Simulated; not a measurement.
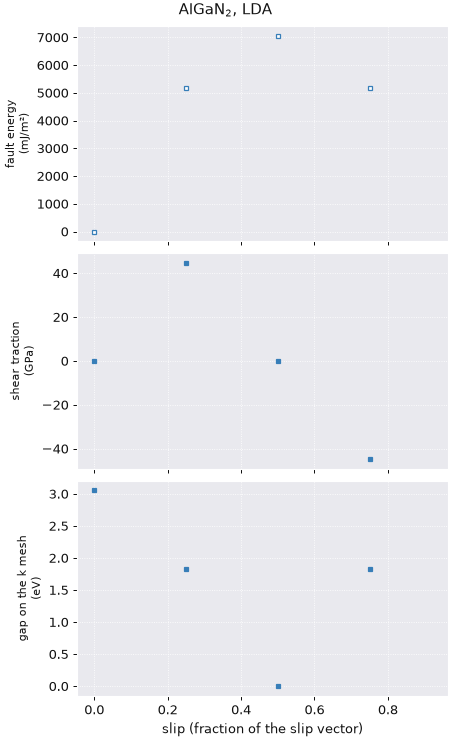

The plot gives the computed fault energy, shear traction and gap on the k mesh against slip for AlGaN₂, space group P-4m2 (No. 115).

Starting cell:
```xyz
12
Lattice="-3.1153 0.0000 0.0000 0.0000 -3.1153 0.0000 0.0000 0.0000 13.1530" Properties=species:S:1:pos:R:3 pbc="T T T"
Al   -1.5576   -1.5576    1.6226
Al   -1.5576   -1.5576    6.0070
Al   -1.5576   -1.5576   10.3913
Ga   -3.1153   -3.1153    3.8148
Ga   -3.1153   -3.1153    8.1991
Ga   -3.1153   -3.1153   12.5835
N    -1.5576   -3.1153    2.6751
N    -1.5576   -3.1153    7.0594
N    -1.5576   -3.1153   11.4438
N     0.0000   -1.5576    0.5702
N     0.0000   -1.5576    4.9545
N     0.0000   -1.5576    9.3388
```

Computed with an electronic-structure code: rigid slide of a crystal across a plane by tilting cell vector c, one fault a cell, unrelaxed, by plane-wave density functional theory with PAW datasets, free energies less that of the undisturbed cell; scalar-relativistic. Level: LDA, no spin polarisation.

| setting | value |
| --- | --- |
| wave cutoff | 420 eV |
| k mesh | 7×7×2 |
| occupations | Gaussian |
| smearing width | 0.05 eV |
| k shift | (0, 0, 0) (mesh steps) |
| start | relaxed |
| height of the cut | 0 (fraction of cell vector c) |
| slip vector | (1, -1) (multiples of cell vectors a and b) |

The points at slip 0.5833, 0.6667, 0.75, 0.8333 and 0.9167 follow from computed ones by symmetry.

The points at slip 0.0833, 0.1667, 0.3333, 0.4167, 0.5833, 0.6667, 0.8333 and 0.9167 are left out of the plot. What values does the calculation give there?

```tsv
slip (fraction of the slip vector)	fault energy (mJ/m²)	shear traction (GPa)	gap on the k mesh (eV)
0.0833	897.3	47	2.957
0.1667	3079.6	65	2.594
0.3333	6313.3	20	0.912
0.4167	6871.7	11	0.071
0.5833	6871.7	-11	0.071
0.6667	6313.3	-20	0.912
0.8333	3079.6	-65	2.594
0.9167	897.3	-47	2.957
```

Keep in mind: gap closes along the scan on a mesh chosen for the insulator; odd k mesh can miss points on the zone edge.

Cost: 7 of the runs behind this (LDA single point; inputs of 12 atoms) needed 15 to 46 s of wall time each (median 29 s), on 2 threads of Intel Xeon at 2.5 GHz (Skylake/Cascade Lake). Launch command: `dft run input.yaml --threads 2 --pin off --max-ram 5120MiB --backend cpu --events-out ev --progress --plain --runs-dir out`. The hosts were shared with other jobs. The program was a development build.
